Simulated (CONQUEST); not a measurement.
## ZnO: 7 runs along one coordinate

System: ZnO (P6₃mc, 8 atoms in the cell).
Method: Kohn-Sham DFT of a periodic cell, PBEsol, PseudoDojo NC PBEsol, no spin polarisation (CONQUEST 1.3).

The 7 runs differ only in the geometry, by an even scaling of the cell at fixed fractional positions. The structure derives from an entry of the Crystallography Open Database.

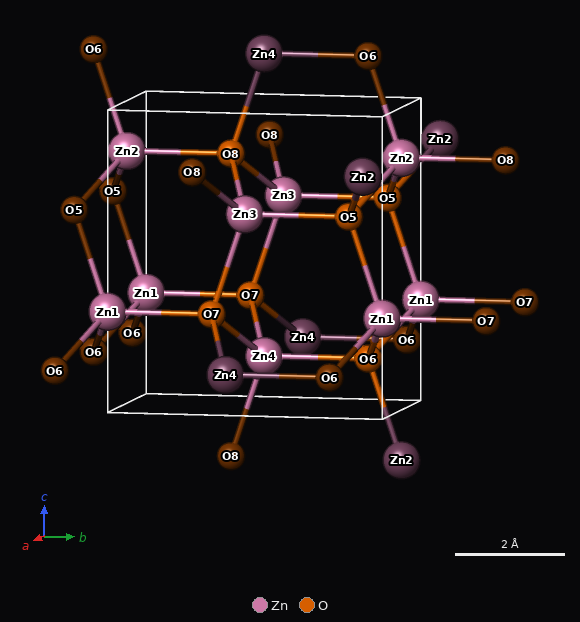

Figure 1. The structure of run 4 (ball-and-stick view of the cell of the calculation, seen slightly off an axis; neighbours outside the cell are drawn fainter; atoms are numbered from 1 in the order of the input).

## Input of run 4
```
IO.Title ZnO
IO.Coordinates coords.dat
IO.FractionalAtomicCoords T
IO.Iprint 2
IO.Iprint_init 1
General.NumberOfSpecies 2
General.PseudopotentialType hamann
AtomMove.TypeOfRun static
AtomMove.FullStress T
Grid.PointsAlongX 36
Grid.PointsAlongY 60
Grid.PointsAlongZ 60
DM.SolutionMethod diagon
Diag.MPMesh T
Diag.GammaCentred T
Diag.MPMeshX 8
Diag.MPMeshY 5
Diag.MPMeshZ 5
Diag.kT 0.00183747
minE.SCTolerance 1e-6
SC.MaxIters 100
IO.AtomChargeOutput T
%block ChemicalSpeciesLabel
1 65.390 Zn
2 16.000 O
%endblock
```

Command:
```bash
Conquest
```

Lattice vectors (Å) and fractional positions of run 4:
```
   3.249308    0.000000    0.000000
   0.000000    5.205709    0.000000
   0.000000    0.000000    5.627967
Zn  0.000000  0.000000  0.333333
Zn  0.500000  0.000000  0.833333
Zn  0.000000  0.500000  0.666667
Zn  0.500000  0.500000  0.166667
O   0.000000  0.879010  0.666667
O   0.500000  0.879010  0.166667
O   0.000000  0.379010  0.333333
O   0.500000  0.379010  0.833333
```

Run 2 has the same physical settings and fractional positions; its lattice vectors (Å) are:
```
   3.205393    0.000000    0.000000
   0.000000    5.135353    0.000000
   0.000000    0.000000    5.551904
```

## Results, with one run withheld

```csv
run,volume per atom (Å³),"free energy per atom, from the lowest run given (meV)",pressure (GPa),gap on the mesh (eV)
1,11.186,32.98,12.38,0.90
2,11.424,?,?,?
3,11.662,6.72,5.40,0.83
4,11.900,1.12,2.29,0.79
5,12.138,0.00,−0.62,0.76
6,12.376,2.78,−3.02,0.73
7,12.614,8.66,−4.96,0.69
```

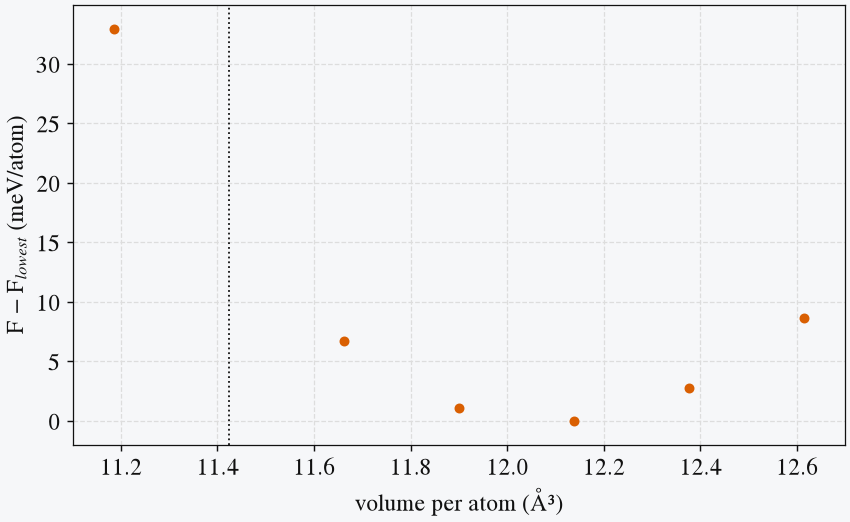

Figure 2. Free energy per atom of the runs given; the dotted line marks run 2.

What should run 2 give?

A cubic polynomial in V^(−2/3) (the Birch–Murnaghan form), fitted to the 6 runs given, misses them by at most 0.09 meV per atom. With x = V^(−2/3) − 0.19117 Å⁻², it reads F = 0.47844 + 820.95 x + 3.1904e+05 x² + 1.2185e+06 x³ (meV per atom). At run 2 it gives 17.04 meV per atom, and the run itself gives 17.30. The slope of the fit gives a pressure −dF/dV of 8.78 GPa there, and the run prints 8.82 GPa. The fit has its minimum at 12.087 Å³ per atom, where V d²F/dV² gives 134 GPa. Cell shape and fractional positions are held, so this is the stiffness under even scaling; the relaxed bulk modulus wasn't computed. The gap on the mesh goes, without turning, from 0.90 eV in run 1 to 0.69 eV in run 7; run 2 has 0.86 eV. These are gaps of this functional on this mesh, which can miss the band edges; they aren't the measured gap.

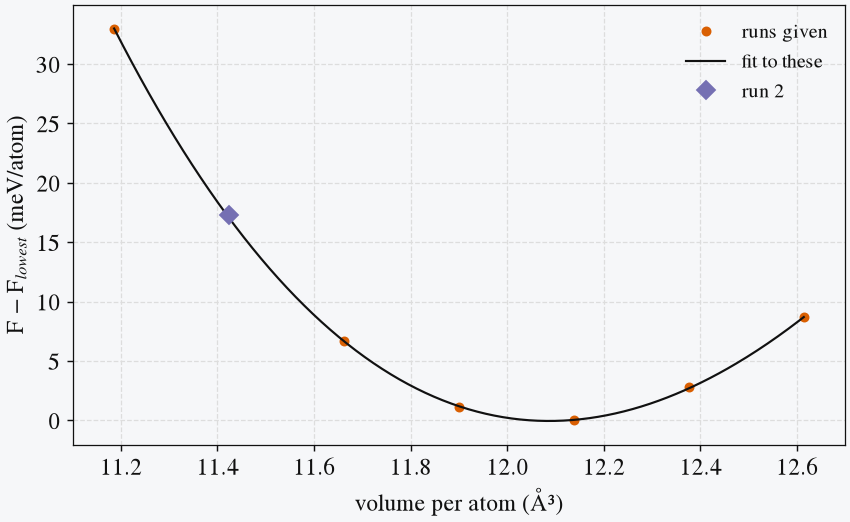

Figure 3. The fit and the withheld run.

## Some lines of the output (run 2)
```
[...]
          DFT Total Energy                 :      -901.528582442779793 Ha
          Free Energy (E-TS)               :      -901.625775944134261 Ha
          DFT Total Energy                 :      -901.624059360958427 Ha
          Free Energy (E-TS)               :      -901.624539111954391 Ha
          DFT Total Energy                 :      -901.624452123450965 Ha
          Free Energy (E-TS)               :      -901.624506969759977 Ha
          DFT Total Energy                 :      -901.624505976226942 Ha
          Free Energy (E-TS)               :      -901.624506738717855 Ha
          DFT Total Energy                 :      -901.624506477566229 Ha
          Free Energy (E-TS)               :      -901.624506668295453 Ha
          DFT Total Energy                 :      -901.624506577739794 Ha
      | Free Energy as E-TS      =      -901.624506668295453 Ha
      |* DFT total energy        =      -901.624506577739794 Ha
    force: Average pressure:      8.81688953 GPa
```

Notes: With a small basis of atomic orbitals these values can differ much from converged plane-wave results.

Timing: 7 timed runs behind this (PBEsol equation of state) took 85 to 96 s of wall time each (median 91 s), on one thread of Intel Xeon Platinum 8559C (Emerald Rapids). The hosts were shared with other jobs.
